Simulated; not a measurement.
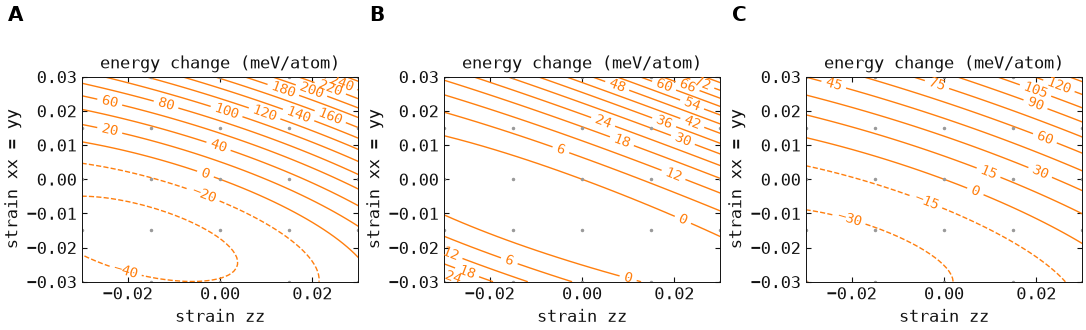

Each panel shows the map of the energy change over strain zz and strain xx = yy for one of these solids: CuPd, Pm-3m (No. 221), 13.3 Å³/atom; Re, Fm-3m (No. 225), 15.4 Å³/atom; V, Im-3m (No. 229), 13.9 Å³/atom.

Method: biaxial strain in the xy plane and strain along z of a crystal, fractional coordinates fixed, by plane-wave density functional theory with PAW datasets, free energies less that of the undisturbed cell, pressure positive in compression. Level: PBEsol, no spin polarisation.

**Match the panels to the solids.**

A is Re (energy change from −48 meV/atom to 271 meV/atom); B is CuPd (energy change from −4.83 meV/atom to 82.82 meV/atom); C is V (energy change from −33 meV/atom to 141 meV/atom).

For CuPd, limits of the calculation: reference crystal is not relaxed.

For Re, limits of the calculation: reference crystal is not relaxed.

For V, limits of the calculation: reference crystal is not relaxed.

Run times: 75 of the runs behind this (PBEsol single point) took 2.5 to 14 s of wall time each (median 8.3 s), on one thread of Arm Neoverse V1 or Arm Neoverse V2. The hosts were shared with other jobs. The program was a development build.
